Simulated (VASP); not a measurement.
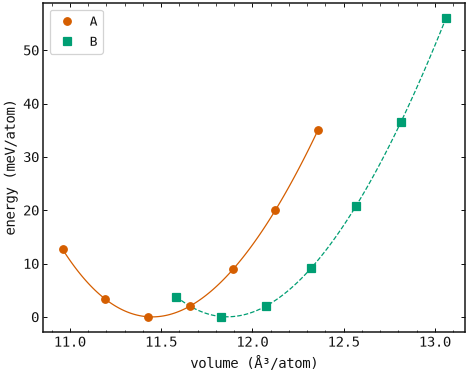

The figure compares two calculations of the energy against volume, each curve from its own zero. The first is for FeCo, space group Pm-3m (No. 221).

The cell holds 2 atoms.

How it was computed, with VASP 6.6.1: plane-wave DFT, collinear spins; energies at scaled volumes of the given cell, shape and fractions fixed, counted from the fit's minimum, third-order Birch-Murnaghan fit. Level: PBE, collinear spin.

| setting | value |
| --- | --- |
| k mesh | 9×9×9 |
| occupations | Fermi–Dirac |
| smearing width | 0.05 eV |
| potentials | VASP PAW PBE potentials, recommended |
| wave cutoff | 520 eV |

In the second, Co is replaced by Al on all its sites, which gives AlFe in the same structure.

Q: Which of A and B is the second calculation, and what did the change do?

A: B. The equilibrium volume rises from 11.45 to 11.86 Å³/atom (+3.6 %) and the bulk modulus hardly changes (178 and 176 GPa).

V0 and the bulk modulus come from third-order Birch–Murnaghan fits.

Cost: 16 timed runs behind this (inputs of 2 atoms) needed 18 s to 3.5 min of wall time each (median 27 s), on one MPI rank of Intel Xeon Platinum 8488C (Sapphire Rapids) or Intel Xeon Platinum 8559C (Emerald Rapids). The hosts were shared with other jobs, which can slow a run.
